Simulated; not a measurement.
## Electronic structure of Cd₂TeSe in real space

Input file:

```
crystal:
  lattice:
    - [2.2321539031, 1.2887346569, 7.282664277]
    - [-2.2321539031, 1.2887346569, 7.282664277]
    - [0.0, -2.5774693137, 7.282664277]
  atoms:
    - { symbol: Te, position: [0.37597073, 0.37597073, 0.37597073] }
    - { symbol: Cd, position: [0.50498037, 0.50498037, 0.50498037] }
    - { symbol: Cd, position: [0.99496363, 0.99496363, 0.99496363] }
    - { symbol: Se, position: [0.87408427, 0.87408427, 0.87408427] }
hamiltonian:
  xc: pbe
  pseudopotentials: { kind: paw }
kpoints:
  mp_grid: { grid: [7, 7, 7] }
scf:
  occupations: { method: fermi_dirac, width: 0.05 }
output:
  forces: true
  stress: true
  eigenvalues: true
  write_density: true
  write_potential: true
  elf: true
  volumetric_format: npy
```

Run with:

```sh
dft run input.yaml --threads 2 --pin off --max-ram 5120MiB --backend cpu --events-out ev --progress --plain --runs-dir out
```

Below, planes, directions and counts refer to the conventional cell (a = 4.46 Å, b = 4.46 Å, c = 21.85 Å, α = 90.00°, β = 90.00°, γ = 120.00°).

Space group R3m; a cell that goes back to a database of computed crystals (as listed there, or changed since), not necessarily the ambient phase; computed pressure about 2 GPa in this cell.

All numbers below come from Kohn-Sham DFT of a periodic cell, PBE, built-in PAW.

In a PAW calculation such maps are meaningful between the atoms, not at the nuclei.

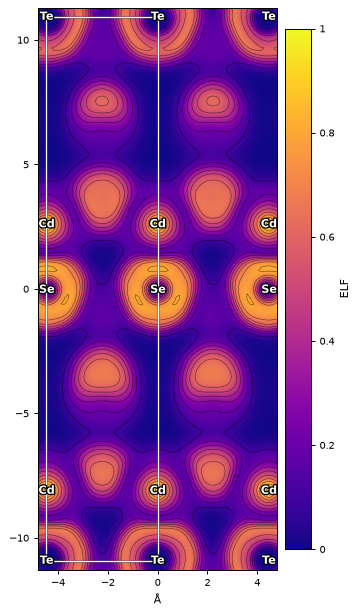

Figure 1. Electron localisation function on the (010) plane of the conventional cell.

Question: Interpret the plot.

Answer: The section cuts through Te, Cd and Se sites.
Cd–Se (2.64 Å): the ELF is about 0.40 at the midpoint.
The features right at Cd lie inside the PAW spheres, where the map follows smoothed inner orbitals and isn't to be read closely.

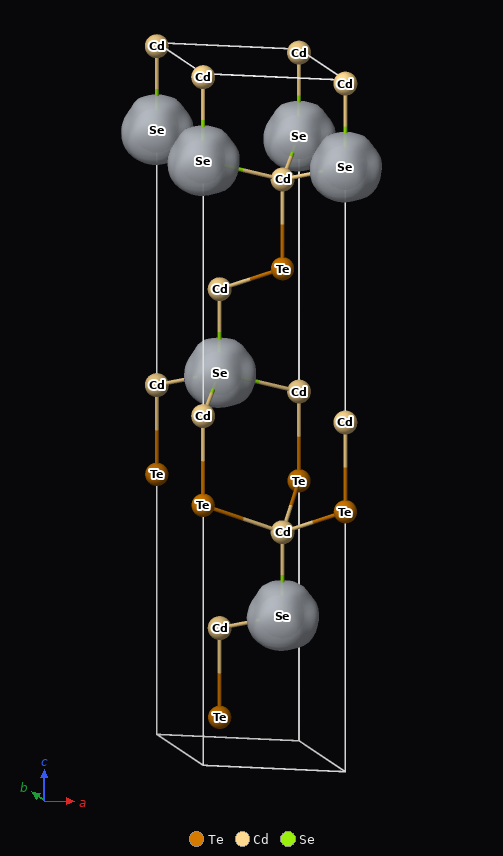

Figure 2. Isosurface of the electron localisation function at 0.75 (grey), seen slightly off an axis. Only the valence region is drawn (cores and ρ < 0.01 e/Å³ removed). Sticks mark near contacts.

Question: Identify the bonds, lone pairs and shells in this picture.

Answer: At this value the surface marks out three regions wrapped around Se (the valence shell of each), counted in one cell of 12 atoms. Regions shared between cells count once. Along the contacts the grid gives the following. Cd–Te (2.78 Å): the ELF is about 0.50 at the midpoint and 0.15 at its lowest between the atoms.

Question: Does the calculation give a band gap?

Answer: It is gapped, with a Kohn–Sham gap of 0.25 eV at the computed k-points (the band edges may lie off the mesh, which would make the gap smaller).

Run time: the PBE single point behind this (4 atoms in its input) took 17 s of wall time on 2 threads of Arm Neoverse V1, with a peak memory of 0.49 GiB. The host was shared, and the program was a development build.
